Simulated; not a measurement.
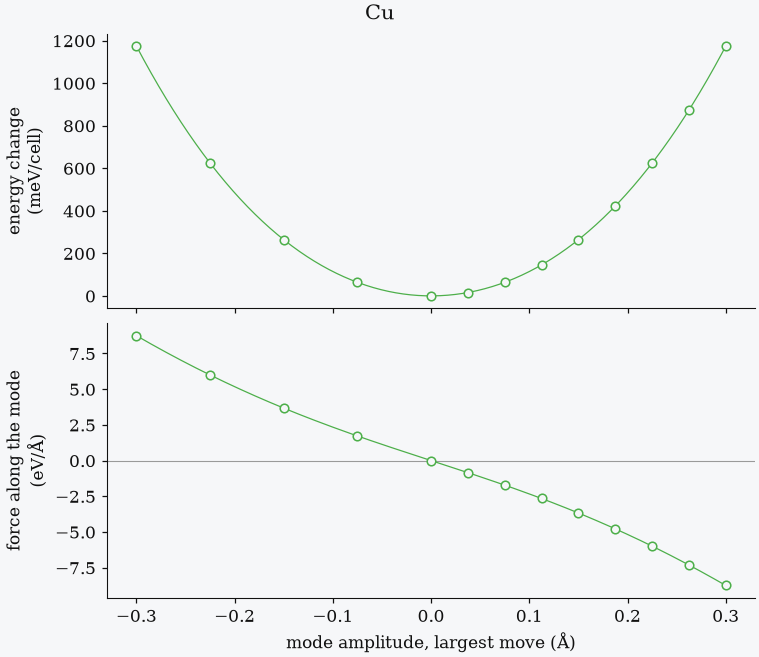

The picture above shows the energy change and force along the mode against mode amplitude for Cu, space group Fm-3m (No. 225).

The given structure:
```xyz
2
Lattice="0.0000 -1.8075 -1.8075 0.0000 1.8075 -1.8075 3.6150 0.0000 0.0000" Properties=species:S:1:pos:R:3 pbc="T T T"
Cu    1.8075    0.0000   -1.8075
Cu    0.0000    0.0000    0.0000
```

Displacement pattern for amplitude 1 (x, y, z for each atom, in the order of the cell):
```tsv
atom	x	y	z
Cu1	1.00	0.00	0.00
Cu2	-1.00	0.00	0.00
```

Computed with an electronic-structure code: a normal mode of the cell frozen into a crystal at growing amplitude, by plane-wave density functional theory with PAW datasets, free energies less that of the undisturbed cell; scalar-relativistic. Level: LDA, no spin polarisation.

| setting | value |
| --- | --- |
| wave cutoff | 420 eV |
| k mesh | 18×18×14 |
| occupations | Gaussian |
| smearing width | 0.15 eV |
| k shift | (0, 0, 0) (mesh steps) |
| start | as given |

The points at mode amplitude −0.225, −0.075, 0.15 and 0.3 follow from computed ones by symmetry.

> Is the given structure stable along this path?

Yes: the energy rises on both sides of the starting structure, which is therefore a minimum along this path.

> How does the force along the mode vary with mode amplitude?

It falls from 8.7 eV/Å at mode amplitude −0.3000 Å to −8.7 eV/Å at 0.3000 Å, and changes sign near 0.000 Å.

> What does the calculation give for the harmonic force constant k (E = k x²/2 near the start)?

22.4 eV/Å².

> What does the calculation give for the phonon wavenumber?

219 cm⁻¹.

Keep in mind: reference crystal is not relaxed.

Cost: 9 of the runs behind this (LDA single point; inputs of 2 atoms) took 5.4 to 11 s of wall time each (median 5.7 s), on 2 threads of Intel Xeon Platinum 8259CL (Skylake/Cascade Lake). Launch command: `dft run input.yaml --threads 2 --pin off --max-ram 5120MiB --backend cpu --events-out ev --progress --plain --runs-dir out`. The hosts were shared, so the times are rough. The program was a development build.
